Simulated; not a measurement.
**Eu: density, localisation and related maps**

The calculation's input:

```
crystal:
  lattice:
    - [-2.21088, 2.21088, 2.303]
    - [2.21088, -2.21088, 2.303]
    - [2.21088, 2.21088, -2.303]
  atoms:
    - { symbol: Eu, position: [0.0, 0.0, 0.0], spin: 7.0 }
hamiltonian:
  xc: pbe
  pseudopotentials: { kind: paw }
magnetization:
  spin_polarized: true
kpoints:
  mp_grid: { grid: [7, 7, 7] }
  band_path:
    path:
      - [[0.0, 0.0, 0.0], [0.0, 0.0, 0.5], [-0.4608, 0.4608, 0.5], [-0.4804, 0.4804, 0.4804], [0.0, 0.0, 0.0], [0.5, 0.5, -0.5], [0.4804, 0.5196, -0.4804], [0.0, 0.5, 0.0], [0.25, 0.25, 0.25], [0.5, 0.5, -0.4608], [0.5, 0.5, -0.5]]
      - [[0.0, 0.0, 0.5], [0.25, 0.25, 0.25]]
    npoints: 14
scf:
  occupations: { method: fermi_dirac, width: 0.05 }
  n_extra_bands: 6
output:
  forces: true
  stress: true
  eigenvalues: true
  fatbands: true
  write_density: true
  write_potential: true
  elf: true
  volumetric_format: npy
```

Run with:

```sh
dft run input.yaml --threads 2 --pin off --max-ram 5632MiB --backend cpu --events-out ev --progress --plain --runs-dir out
```

Below, planes, directions and counts refer to the conventional cell (a = 4.42 Å, b = 4.42 Å, c = 4.61 Å, α = 90.00°, β = 90.00°, γ = 90.00°).

Space group I4/mmm; no Hubbard U on the f states and no spin–orbit coupling; spin-polarised.

Level of theory: Kohn-Sham DFT of a periodic cell, PBE, built-in PAW.

The density is the valence pseudo-density of a PAW calculation; it isn't the true density close to the nuclei.

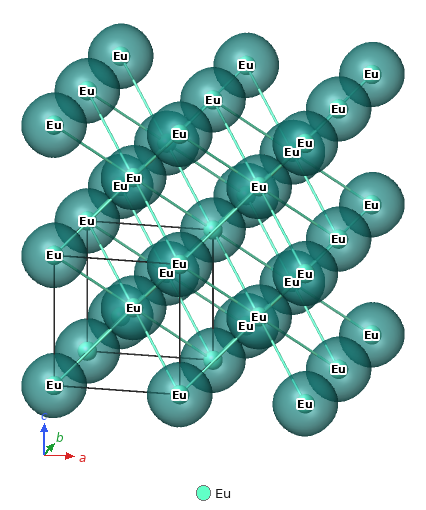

Figure 1. Isosurface of the spin density (up minus down) at +0.08 e/Å³ (teal), seen slightly off an axis. Sticks mark near contacts.

**Which atoms carry the moments, and with what signs?**

The largest spin moments sit on Eu: +7.1 μB (×2) in one cell of 2 atoms: parallel main moments, as they must be, since the calculation's own cell holds one magnetic site. The cell of the calculation (1 atoms) carries 7.4 μB of net spin moment.

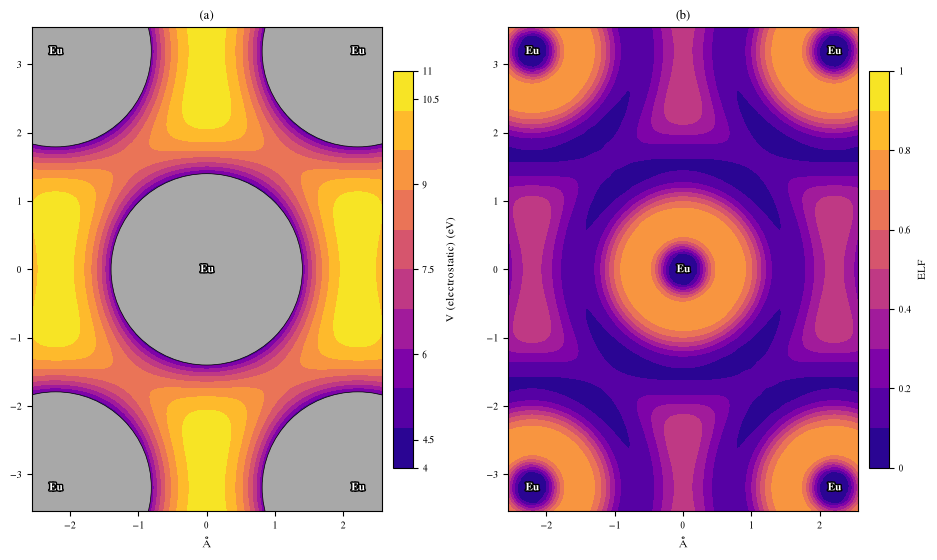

Figure 2. (a) electrostatic potential energy of an electron; (b) ELF on the (011̄) plane of the conventional cell. Grey discs cover the atomic cores in the potential map.

**Describe what can be read from this map.**

Atoms in the plane: Eu. Eu–Eu (3.88 Å): the ELF is about 0.10 at the midpoint (no shared electron pair shows on this line). The features right at Eu lie inside the PAW spheres, where the map follows smoothed inner orbitals and isn't to be read closely. Outside the cores the potential energy rises away from the atoms and is highest about 2.3 Å from the nearest atoms; its zero is arbitrary.

**Does the calculation give a band gap?**

It is gapless in this calculation (a metal or semimetal).

The PBE band structure behind this took 2.6 s of wall time on 2 threads of AMD EPYC 9R45 (Zen 5), with a peak memory of 0.43 GiB. The host was shared with other jobs. The program was a development build.
